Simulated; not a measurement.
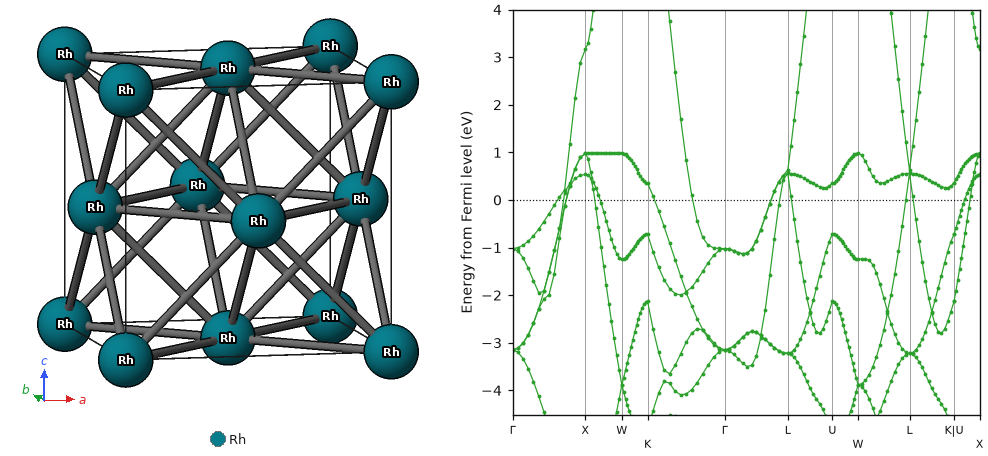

Band structure, beside the structure. Energies are counted from the Fermi level.

The material is fcc Rh, space group Fm-3m, 1 atom in the primitive cell; cubic a = 3.796 Å.

Computed with an electronic-structure code: PBEsol, built-in PAW, no spin polarisation, no spin-orbit coupling, 12×12×12 k mesh, 420 eV cutoff, Fermi-Dirac smearing of 0.05 eV.

Metal, semiconductor or insulator?

Answer. A metal: 4 bands cross the Fermi level along this path.

On which lines of the path do bands cross the Fermi level?

Answer. Bands cross the Fermi level on Γ–X, X–W, K–Γ, Γ–L, L–U, W–L, L–K and U–X, and not on W–K and U–W.

The PAW data sets were made with another functional. The cell is at −4 GPa in this functional.

Timing: the PBEsol band structure behind this took 1.4 s on 2 threads of Arm Neoverse V1, with a peak memory of 0.25 GiB. The host was shared, and the program was a development build.
